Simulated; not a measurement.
System: Ti2SnC.

```xyz
8
Lattice="3.1960 0.0000 0.0000 -1.5980 2.7678 0.0000 0.0000 0.0000 13.8603" Properties=species:S:1:pos:R:3 pbc="T T T"
Ti    0.0000    1.8452    1.1101
Ti    0.0000    1.8452    5.8201
Ti    1.5980    0.9226    8.0402
Ti    1.5980    0.9226   12.7502
Sn    0.0000    1.8452   10.3952
Sn    1.5980    0.9226    3.4651
C     0.0000    0.0000    0.0000
C     0.0000    0.0000    6.9302
```

Space group P6₃/mmc; a structure from a database of computed crystals, not necessarily the ambient phase; changed on purpose from its base cell (volume × 1.03, shape and atoms relaxed); computed pressure about −4 GPa in this cell; computed without spin polarisation.

Theory: DFT r2SCAN, scalar-relativistic, plane waves, PAW.

**What will maps of the valence pseudo-density and electron localisation function show?**

Ti–C (2.15 Å): the density is about 0.51 e/Å³ at the midpoint; the ELF peaks at about 0.80 in the valence shell of C, 0.7 Å from its nucleus, and is about 0.25 at the midpoint.
Ti–Ti (2.89 Å): the density is about 0.22 e/Å³ at the midpoint; the ELF is about 0.20 at the midpoint (no shared electron pair shows on this line).
Ti–Sn (2.99 Å): ρ is about 0.21 e/Å³ halfway, with its minimum of 0.19 e/Å³ about 1.3 Å from Ti; the ELF reaches about 0.55 near the midpoint.

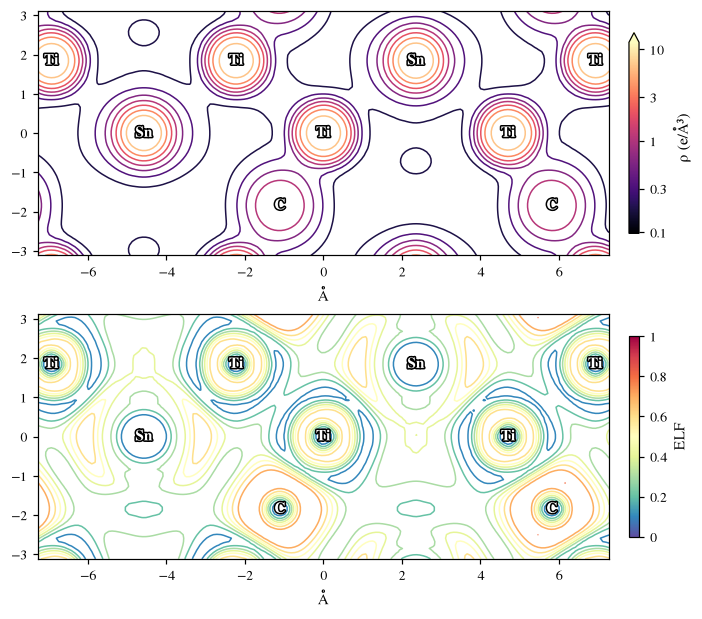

Computed valence pseudo-density and electron localisation function on the (110) plane of the conventional cell, in this order. 

The density is the valence pseudo-density of a PAW calculation; it isn't the true density close to the nuclei.

Cost: a run of the r2SCAN fixed-volume relaxation behind this (8 atoms in its input) took 2.2 min on 2 threads of Arm Neoverse V1, with a peak memory of 0.94 GiB. Command: `dft run input.yaml --threads 2 --pin off --max-ram 5120MiB --backend cpu --events-out ev --progress --plain --runs-dir out`. The host was shared, and the program was a development build.
